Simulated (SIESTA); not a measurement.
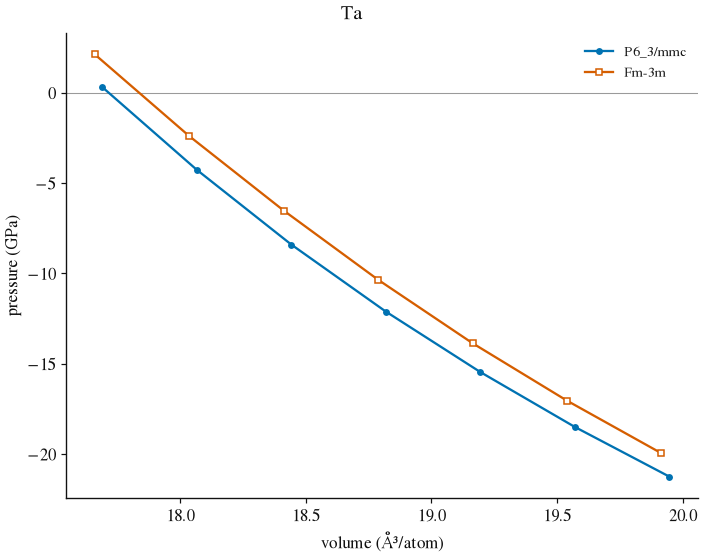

The figure shows the pressure against volume, with one curve for each structure, for Ta.

Computed with SIESTA 5.4.2: DFT in numerical atomic orbitals with pseudopotentials, no spin polarisation; energies at scaled volumes of the given cell, shape and fractions fixed, counted from the fit's minimum, third-order Birch-Murnaghan fit. Level: LDA.

- occupations: Fermi–Dirac
- smearing width: 0.05 eV
- potentials: PseudoDojo 0.4 standard, converted to PSML, two zetas on semicore shells

Settings that differ: P6_3/mmc: k mesh 11×11×5; Fm-3m: k mesh 11×11×11.

Order the curves by fitted equilibrium volume, smallest first.

P6_3/mmc 17.713, Fm-3m 17.832 Å³/atom.

Order the curves by fitted bulk modulus, smallest first.

Fm-3m 216.0, P6_3/mmc 225.2 GPa.

For P6_3/mmc: how does the pressure vary with volume?

It falls from 0.32 GPa at volume 17.69 Å³/atom to −21.25 GPa at 19.95 Å³/atom, and changes sign near 17.72 Å³/atom.

For Fm-3m: how does the pressure vary with volume?

It falls from 2.12 GPa at volume 17.66 Å³/atom to −19.95 GPa at 19.92 Å³/atom, and changes sign near 17.84 Å³/atom.

Keep in mind: the fit and the printed pressures may not fully agree, or the minimum may lie near the end of the range (P6_3/mmc); mulliken charges mean little with such far-reaching orbitals; short basis over semicore shells; the atomic fractions, and in a volume scan the shape, are frozen while scaling, which makes layered, chain and framework solids too stiff.

Of two timed runs behind this (LDA equation of state), the shorter took 5.8 min of wall time and the longer 7.4 min, on one thread of AMD EPYC 7R43 (Zen 3) or Arm Neoverse V1. The hosts were shared with other jobs, which can slow a run.
